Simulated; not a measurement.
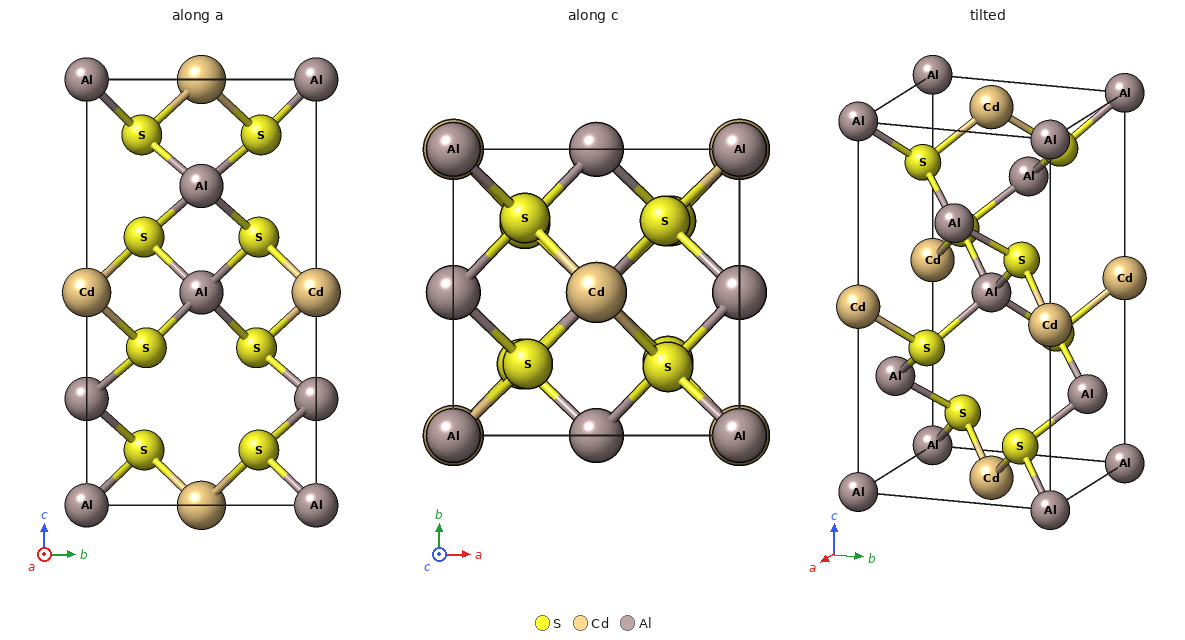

An orthographic ball-and-stick view of the structure, along the a axis, along the c axis and slightly off an axis. Thin lines show the conventional unit cell, with boundary atoms drawn in all their periodic places.

The lattice constants are a = 5.537 Å, b = 5.537 Å, c = 10.271 Å, α = 90.00°, β = 90.00°, γ = 90.00°.

### Determine the stoichiometry.

Al$_{2}$CdS$_{4}$. The cell holds 4 Al, 2 Cd, 8 S, counting shared atoms by their share.

### To which lattice type does it belong?

Body-centred tetragonal.

### State the space group and its number.

I-4 (No. 82), with S on 8g, Cd on 2b, Al on 2d and Al on 2a.

### Give the coordination environment of S.

Two Al and one Cd in a trigonal pyramidal arrangement (about 2.3 Å to Al, 2.4 Å to Cd).

### Describe the environment of the Al atoms.

Four S in a distorted tetrahedral arrangement at about 2.3 Å.

### Describe the bonded network.

The bonds build a three-dimensional framework.

The model is a structure as deposited in the Crystallography Open Database, scaled to 98.6 % of the listed volume; its atoms and cell weren't optimised. It was the input of a calculation with the program.

At this level of theory the cell isn't at rest (force components up to 1.7 eV/Å), so its distances can differ from those at equilibrium, the more so the softer the solid.

Cost: the run behind this (7 atoms in its input) took 73 s of wall time on 4 threads (processor not recorded). The program was a development build.
